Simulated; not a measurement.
**CsHgF3 (Pm-3m): equation of state with a fit from a Python script**

Where is the equilibrium volume of CsHgF3 (Pm-3m), and how stiff is it? Aim: an equation of state with a fit, for CsHgF3 (Pm-3m), run from a script.

Program: an electronic-structure code, driven from Python. Level of theory: DFT PBEsol, plane waves, PAW. These are calculated values, not measurements.

### 1 Starting point

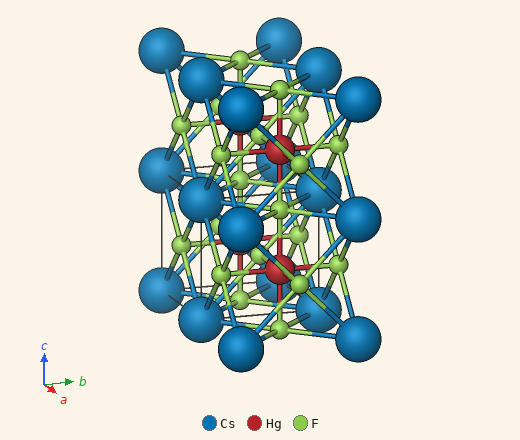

The starting structure, viewed slightly off an axis; caesium blue, mercury red, fluorine green. 2×1×2 cells are drawn. Atoms on cell faces are repeated.

The script holds or builds the structure itself.

### 2 The code

Input file eos_cshgf3.py:

```python
'''Bulk modulus of CsHgF3 from an E(V) curve.'''

import dft as az
from ase.eos import EquationOfState
from ase.units import GPa
import numpy as np

VECTORS = np.array([
    [4.57, 0.0, 0.0],
    [0.0, 4.57, 0.0],
    [0.0, 0.0, 4.57],
])
SITES = [
    ('Cs', (0.0, 0.0, 0.0)),
    ('Hg', (0.5, 0.5, 0.5)),
    ('F', (0.0, 0.5, 0.5)),
    ('F', (0.5, 0.0, 0.5)),
    ('F', (0.5, 0.5, 0.0)),
]


def make_crystal(cell):
    crystal = az.Crystal(lattice=az.Lattice.of(cell))
    for symbol, position in SITES:
        crystal = crystal.atom(symbol, position)
    return crystal

# uniform scaling of the cell
volumes, energies = [], []
for scale in np.linspace(0.95, 1.07, 5):
    cell = VECTORS * scale ** (1 / 3)
    model = make_crystal(cell).calculation()
    model = model.functional('pbesol').pseudopotentials('paw')
    model = model.occupations('fixed')
    model = model.basis(500)
    model = model.kpoints(4, 4, 4)
    report = model.run().report
    volumes.append(abs(np.linalg.det(cell)) / len(SITES))
    energies.append(report['free_energy_ev'] / len(SITES))
    print(f'V = {volumes[-1]:8.4f} A^3/atom  F = {energies[-1]:.5f} eV/atom')

eos = EquationOfState(volumes, energies, eos='sj')
v0, e0, bulk = eos.fit()
print(f'V0 = {v0:.4f} A^3/atom, E0 = {e0:.5f} eV/atom, B = {bulk / GPa:.1f} GPa')
eos.plot('eos.png')
```

### 3 The input behind the calls

The package turns the script's settings into the engine's input (first run):

```yaml
crystal:
  lattice:
    - [4.492527406286422, 0.0, 0.0]
    - [0.0, 4.492527406286422, 0.0]
    - [0.0, 0.0, 4.492527406286422]
  atoms:
    - { symbol: Cs, position: [0.0, 0.0, 0.0] }
    - { symbol: Hg, position: [0.5, 0.5, 0.5] }
    - { symbol: F, position: [0.0, 0.5, 0.5] }
    - { symbol: F, position: [0.5, 0.0, 0.5] }
    - { symbol: F, position: [0.5, 0.5, 0.0] }
basis:
  ecutwfc: 500.0
kpoints:
  mp_grid:
    grid: [4, 4, 4]
hamiltonian:
  xc: pbesol
  pseudopotentials:
    kind: paw
scf:
  occupations:
    method: fixed
```

### 4 The run

Command:

```
> python eos_cshgf3.py
```

Standard output:

```text
V =  18.1344 A^3/atom  F = -4331.33594 eV/atom
V =  18.7070 A^3/atom  F = -4331.34426 eV/atom
V =  19.2797 A^3/atom  F = -4331.34554 eV/atom
V =  19.8524 A^3/atom  F = -4331.34094 eV/atom
V =  20.4250 A^3/atom  F = -4331.33148 eV/atom
V0 = 19.1044 A^3/atom, E0 = -4331.34582 eV/atom, B = 57.8 GPa
```

Run time: 10 s. Hardware: 1 thread of Arm Neoverse V1, shared host; peak memory 0.44 GiB.

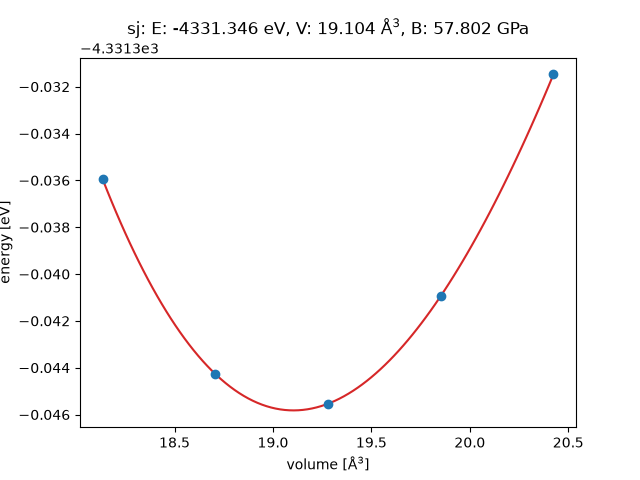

eos.png, as the script drew it.

### 5 What changed from run to run

The engine's inputs for some of the other runs:

Run 2, against run 1:

```diff
@@ -3,3 +3,3 @@
-    - [4.492527406286422, 0.0, 0.0]
-    - [0.0, 4.492527406286422, 0.0]
-    - [0.0, 0.0, 4.492527406286422]
+    - [4.539327934893258, 0.0, 0.0]
+    - [0.0, 4.539327934893258, 0.0]
+    - [0.0, 0.0, 4.539327934893258]
```

Run 4, against run 1:

```diff
@@ -3,3 +3,3 @@
-    - [4.492527406286422, 0.0, 0.0]
-    - [0.0, 4.492527406286422, 0.0]
-    - [0.0, 0.0, 4.492527406286422]
+    - [4.63013847545821, 0.0, 0.0]
+    - [0.0, 4.63013847545821, 0.0]
+    - [0.0, 0.0, 4.63013847545821]
```

Run 5, against run 1:

```diff
@@ -3,3 +3,3 @@
-    - [4.492527406286422, 0.0, 0.0]
-    - [0.0, 4.492527406286422, 0.0]
-    - [0.0, 0.0, 4.492527406286422]
+    - [4.674237686487399, 0.0, 0.0]
+    - [0.0, 4.674237686487399, 0.0]
+    - [0.0, 0.0, 4.674237686487399]
```

Lines on the test bed's own set-up are left out of the output.

### 6 The engine's runs

The 5 runs, in the order started:

```csv
run,volume (Å³/atom),energy from run 3 (meV/atom),gap on the mesh (eV),SCF cycles,CPU time (s)
1,18.134,9.60,0.51,6,1.7
2,18.707,1.27,0.52,6,1.5
3,19.280,0.00,0.53,6,1.5
4,19.852,4.60,0.54,6,1.5
5,20.425,14.06,0.54,6,1.5
```

### 7 Outcome

| quantity | value |
| --- | --- |
| runs compared | 5 |
| range of energy | 14.06 meV/atom |
| lowest point, volume (Å³/atom) | 19.280 |
| equilibrium volume (fit) | 19.10 Å³/atom |
| bulk modulus (fit) | 58 GPa |

In words: A third-order Birch-Murnaghan fit through the 5 points (the script's own form differs a little) has its minimum at 19.10 Å³ an atom, 0.1 % above the typed cell, with a bulk modulus of 58 GPa and dB/dP = 5.2. From that minimum the energy rises by 9.9 meV an atom on the compressed side and 14.3 meV on the expanded side. Reading the output:
- For a gap this small the mesh is coarse, and bands can meet between its points.
- Spin-orbit coupling, which matters for elements this heavy, is left out.
